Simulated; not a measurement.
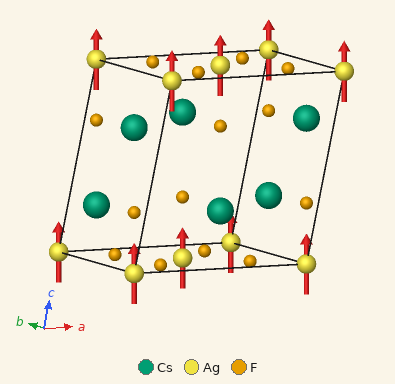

View slightly off an axis, drawn as a spheres-only model. Thin lines show the cell (the run's own, in a reduced setting), with boundary atoms drawn in all their periodic places. Arrows are the site magnetic moments above 0.25 μB (those induced on non-metal atoms are left out); longer means larger, and red and blue are up and down (without spin-orbit coupling the axis itself is arbitrary).

This is the state reached for Cs2AgF4. Calculation details: DFT PBE, scalar-relativistic, plane waves, PAW; 420 eV cutoff, k-points about 0.18 Å⁻¹ apart, Gaussian smearing of 0.01 eV, collinear spins.

> Which kind of magnetic order is this?

Ferromagnetic (within this cell). Site moments: 2 Ag +0.5 μB. The net spin moment of the whole cell is 2.0 μB, including what lies between the atoms and on sites without an arrow.

The model was built from a structure listed in the Materials Project. The final geometry of a relaxation with DFT PBE, scalar-relativistic, plane waves, PAW is shown.

The PBE cell relaxation behind this (14 atoms in its input) took 32 min (wall time) on one thread of Arm Neoverse V2, with a peak memory of 1.8 GiB. Command: `dft run input.yaml --threads 1 --pin off --max-ram 2560MiB --backend cpu --events-out ev --progress --plain --runs-dir out`. The host was shared with other jobs. The program was a development build.
